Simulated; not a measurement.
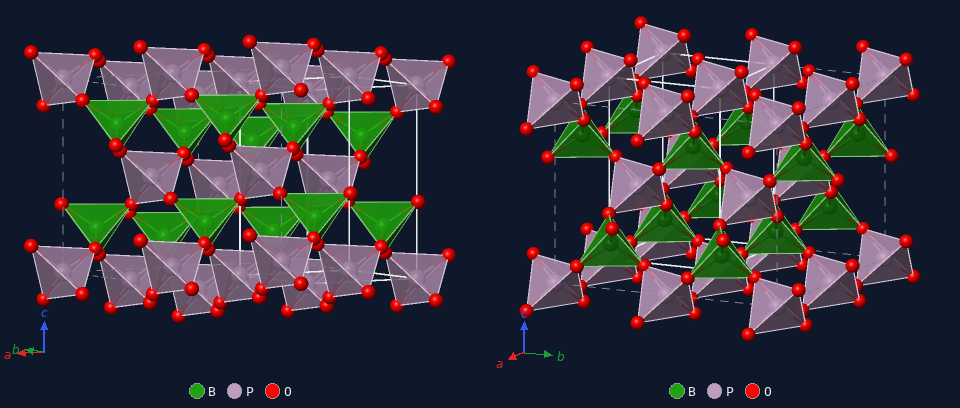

Polyhedra are drawn about B and P (bonds: B–O below 1.7 Å and O–P below 1.7 Å); other atoms are plain spheres. Two views of the same piece.

The compound is BPO4 (space group I-4, No. 82), taken as the end point of a relaxation with DFT PBE, scalar-relativistic, plane waves, PAW.

What figure surrounds each B or P atom, and what does it share with the other drawn polyhedra?

Answer. B: BO4 tetrahedron, sharing corners with four neighbours; P: PO4 tetrahedron, sharing corners with four neighbours.

How do these polyhedra hang together as a whole?

Answer. They form a three-dimensional framework of corner-sharing tetrahedra.

Give the Qⁿ label of each tetrahedral site (n: corners shared with another such tetrahedron).

Answer. Qⁿ labels: B Q⁴; P Q⁴.

A run of the PBE cell relaxation behind this (6 atoms in its input) took 62 s of wall time on one thread of Arm Neoverse V1. The host was shared with other jobs. The program was a development build.
